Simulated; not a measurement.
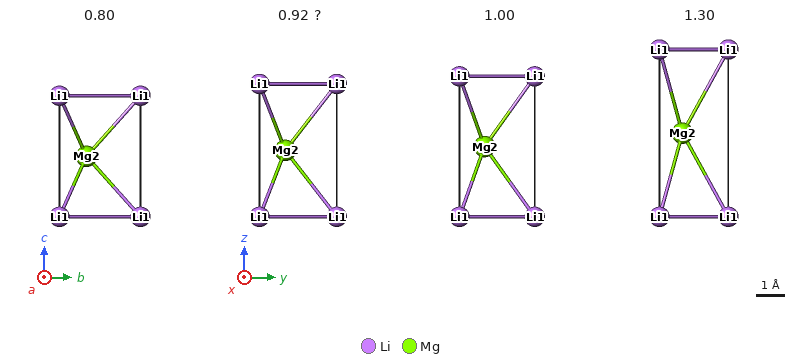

A scan of crystalline LiMg (P-6m2): the ratio of the cell's length along z to its lengths across, counted as 1 for the reference, is changed at fixed volume (a c/a path), with the atoms kept at their fractional coordinates. x, y and z are the Cartesian axes of the input. Style: ball-and-stick. Shown: the cell of the calculation, along the a axis.

All numbers below come from DFT PBEsol, scalar-relativistic, plane waves, PAW. Set-up: plane-wave cutoff 420 eV; k-point mesh 21 × 21 × 10; occupations gaussian; smearing width 0.15 eV; no spin polarisation. Energies (free energies at the smearing named) are counted from the cell as listed in its source, which wasn't relaxed.

| axial ratio over its reference value | ΔE (meV/atom) |
| --- | --- |
| 0.80 | 69.9 |
| 0.85 | 43.9 |
| 0.92 | ? |
| 0.96 | 4.5 |
| 1.00 | 0.0 |
| 1.05 | 4.0 |
| 1.10 | 19.8 |
| 1.20 | 83.8 |
| 1.30 | 176.7 |

Estimate the missing energy from the other rows, and compare with the calculation.

A straight line between the two neighbours gives 18.8 meV/atom. A cubic through the four nearest rows (0.80, 0.85, 0.96, 1.00) gives, with Lagrange weights, (−0.1400)(69.9) + (0.4655)(43.9) + (0.9545)(4.5) + (−0.2800)(0.0) = 14.9 meV/atom. The calculation gives 15.1 meV/atom, so the cubic is 0.2 meV/atom too low and the straight line 3.7 meV/atom too high, as the curve bends upwards here.

The whole profile:

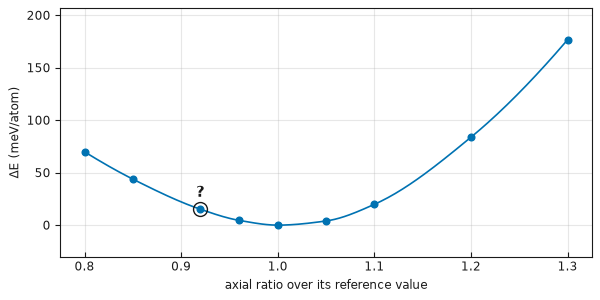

Timing: 9 of the runs behind this (PBEsol single point; inputs of 2 atoms) took 10 to 13 s of wall time each (median 11 s), on one thread (processor not recorded). Launch command: `dft run input.yaml --threads 1 --pin off --max-ram 1228MiB --backend cpu --events-out ev --progress --plain --runs-dir out`. The program was a development build.
